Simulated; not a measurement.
System: AlCu₃, space group Fm-3m (No. 225).

The given structure:
```yaml
crystal:
  lattice:
    - [0.00000, 2.85000, 2.85000]
    - [2.85000, 0.00000, 2.85000]
    - [2.85000, 2.85000, 0.00000]
  atoms:
    - { symbol: Al, position: [0.00000, 0.00000, 0.00000] }
    - { symbol: Cu, position: [0.50000, 0.50000, 0.50000] }
    - { symbol: Cu, position: [0.25000, 0.25000, 0.25000] }
    - { symbol: Cu, position: [0.75000, 0.75000, 0.75000] }
```

Method: mode Grüneisen parameters, minus d ln(frequency) over d ln(volume), from cells at 0.98 and 1.02 times the rest volume with shape and atoms relaxed, modes matched by rank; plane waves with PAW datasets, Γ-centred k mesh. Level: LDA, no spin polarisation.

| setting | value |
| --- | --- |
| wave cutoff | 420 eV |
| k mesh | 12×12×12 |
| occupations | Fermi–Dirac |
| smearing width | 0.15 eV |
| phonon method | linear response |
| q mesh | 2×2×2 |

What does the calculation give for the mode Grüneisen parameters against frequency?

They run from 1.74 to 2.70; none is negative, so every mode shown stiffens under compression.

```
           at  frequency (cm⁻¹)     γ
      (0 0 0)             166.4  2.58
      (0 0 0)             166.4  2.58
      (0 0 0)             166.4  2.58
      (0 0 0)             200.4  2.45
      (0 0 0)             200.4  2.45
      (0 0 0)             200.4  2.45
      (0 0 0)             305.6  1.89
      (0 0 0)             305.6  1.89
      (0 0 0)             305.6  1.89
   (0 0 -0.5)              87.0  2.61
   (0 0 -0.5)              87.0  2.61
   (0 0 -0.5)             103.4  2.70
   (0 0 -0.5)             103.4  2.70
   (0 0 -0.5)             135.3  1.83
   (0 0 -0.5)             150.9  1.92
   (0 0 -0.5)             215.1  2.24
   (0 0 -0.5)             222.6  2.28
   (0 0 -0.5)             222.6  2.28
   (0 0 -0.5)             310.2  1.90
   (0 0 -0.5)             310.2  1.90
   (0 0 -0.5)             314.3  1.81
(0 -0.5 -0.5)             170.2  1.99
(0 -0.5 -0.5)             170.2  1.99
(0 -0.5 -0.5)             179.6  2.33
(0 -0.5 -0.5)             180.9  2.11
(0 -0.5 -0.5)             181.8  1.86
(0 -0.5 -0.5)             198.2  2.16
(0 -0.5 -0.5)             198.2  2.16
(0 -0.5 -0.5)             304.3  1.74
(0 -0.5 -0.5)             322.2  1.96
(0 -0.5 -0.5)             322.2  1.96
```

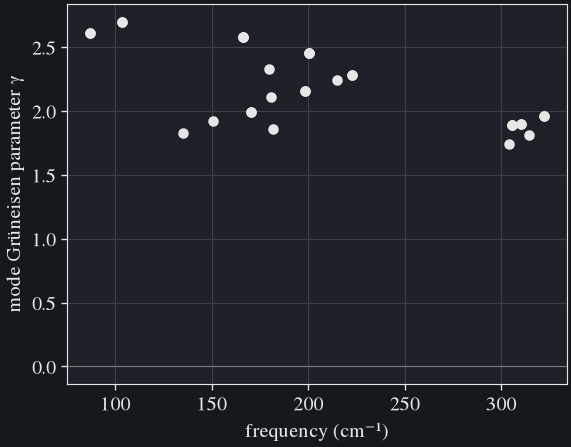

Caveats: levels loosely converged; metal sensitive to the k mesh; phonon interpolation lacks quadrupole term; vibrations at or below zero.

Wall times: LDA single point (2 runs, 4 atoms), 4.4 to 6 s each on one thread of Intel Xeon Platinum 8488C (Sapphire Rapids); LDA cell relaxation (4 atoms), 7.7 s on 2 threads of Intel Xeon 6975P-C (Granite Rapids); LDA phonon run (3 runs), 4.8 to 6.5 min each on 2 threads of virtual AMD Turin (Zen 5). Launch command of the longest: `dft run input.yaml --threads 2 --pin off --max-ram 6144MiB --backend cpu --events-out ev --progress --plain --runs-dir out`. Each time covers all that its run computed. The hosts were shared, and the program was a development build.
